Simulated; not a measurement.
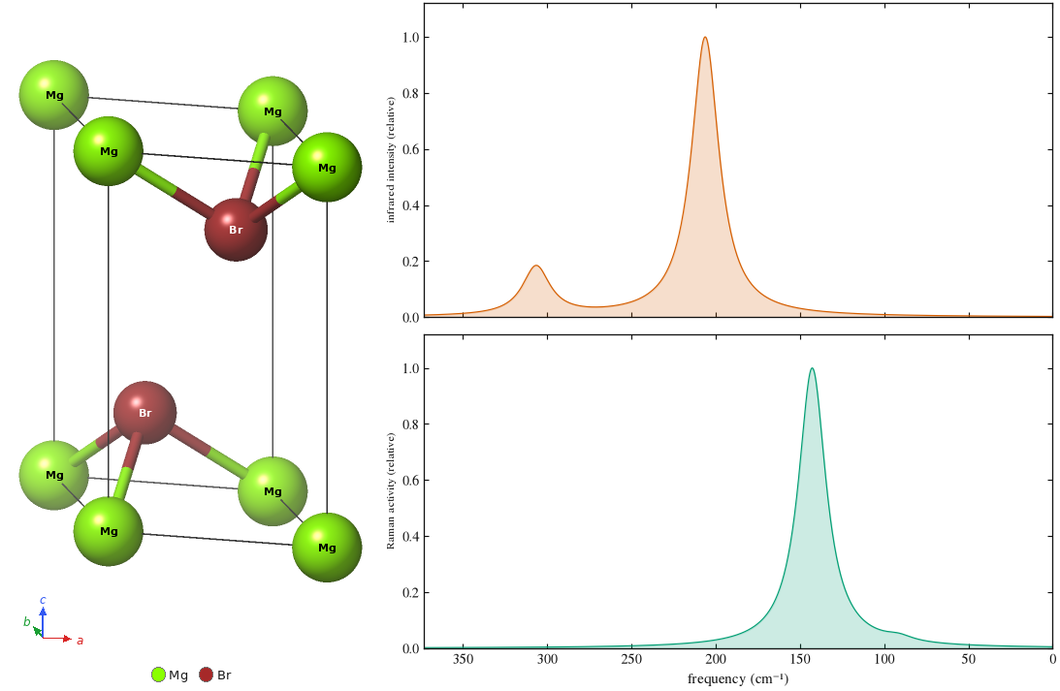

Method: static Raman activity and infrared intensity of zone-centre phonons of an insulator with atoms at rest in the given cell, summed over the level, zero field, imaginary frequencies are negative; plane waves with PAW datasets. Level: PBEsol, no spin polarisation.

wave cutoff 420 eV; k mesh 6×6×4; occupations fixed; pressure 0 GPa.

The given structure:
```
Mg Br
1.0
     3.81925    0.00000    0.00000
    -1.90963    3.30757    0.00000
     0.00000    0.00000    6.59685
Mg Br
1 2
Direct
  0.00000 0.00000 0.00000
  0.33333 0.66667 0.22785
  0.66667 0.33333 0.77215
```

Infrared and Raman spectrum of the zone-centre phonons for MgBr₂, space group P-3m1 (No. 164). Lines are broadened by Lorentzians of 20 cm⁻¹ full width; each panel is scaled to its strongest line. These are zero-field (TO) frequencies; inactive modes don't show. The conventional cell is drawn beside the plot.

The strongest infrared line is at 206.2 cm⁻¹, followed by 306.5 (18 % of it). The strongest Raman line is at 142.7 cm⁻¹, and no other reaches 6 % of it. No mode is active in both spectra, the mutual exclusion of a crystal with an inversion centre.

Time and hardware: the PBEsol phonon run behind this took 7.6 min of wall time on one thread of Intel Xeon Platinum 8375C (Ice Lake), with a peak memory of 1.7 GiB. The command was `dft run input.yaml --threads 1 --pin off --max-ram 3072MiB --backend cpu --events-out ev --progress --plain --runs-dir out`. The host was shared, so the time is rough. The program was a development build.
